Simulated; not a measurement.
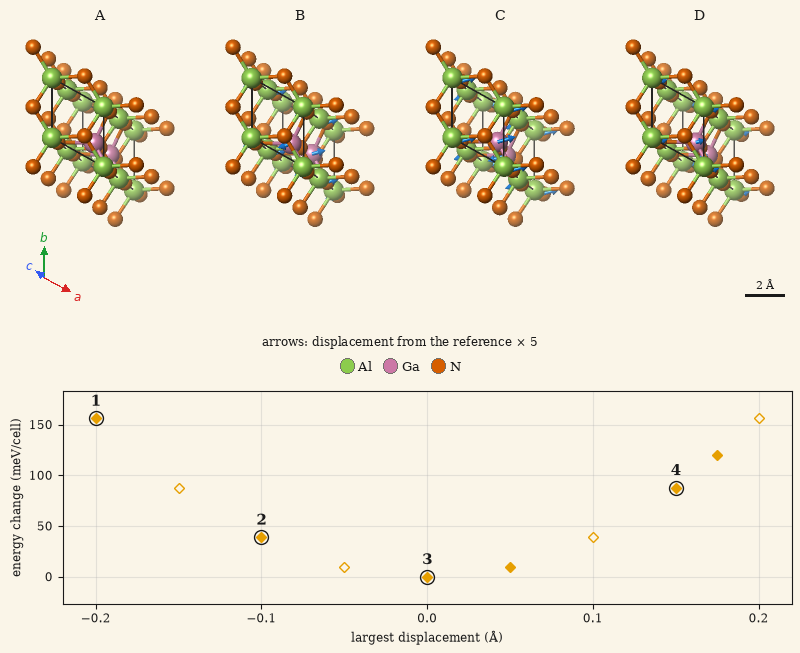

A scan of solid AlGaN₂ (P3m1): a normal mode of wave vector (0, 0, 1/2) of the primitive cell, folded into a doubled cell, (one arbitrary combination within a set of 2 degenerate modes) is frozen in with the cell fixed, the amplitude being the largest displacement of an atom. The frames are shuffled; the numbered points of the plot belong to them. Hollow markers are points alike by symmetry, not computed again. A ball-and-stick model of the cell of the calculation, repeated 1 × 1 × 1 with one cell outlined, seen along the c axis, with a slight tilt. Blue arrows: displacements from the reference.

Computed with DFT r2SCAN, scalar-relativistic, plane waves, PAW. (plane-wave cutoff 500 eV; k-point mesh 12 × 12 × 4; occupations gaussian; smearing width 0.05 eV; no spin polarisation). Energies (free energies at the smearing named) are counted from the relaxed crystal.

Q: Which frame belongs to which numbered point?

A: Point 1 is frame C (the amplitude −0.20 Å, 156.3 meV/cell); 2 is frame D (the amplitude −0.10 Å, 39.1 meV/cell); 3 is frame A (the amplitude 0.00 Å, 0.0 meV/cell); 4 is frame B (the amplitude 0.15 Å, 87.9 meV/cell). The harmonic wavenumber of the mode is 114 cm⁻¹, a stable vibration. Of the computed points the lowest is at the amplitude 0.00 Å, 0.0 meV/cell. The end points stand at 156.3 meV/cell (−0.20 Å) and 156.3 meV/cell (0.20 Å). The well is symmetric.

Wall-clock times, where recorded: r2SCAN single point (6 runs, 8 atoms), 23 to 75 s each; r2SCAN phonon run, 5.4 min. They ran on 2 threads of Arm Neoverse V2. Launch command: `dft run input.yaml --threads 2 --pin off --max-ram 5120MiB --backend cpu --events-out ev --progress --plain --runs-dir out`. The times give a sense of scale, and aren't a controlled comparison. The hosts were shared with other jobs. The program was a development build.
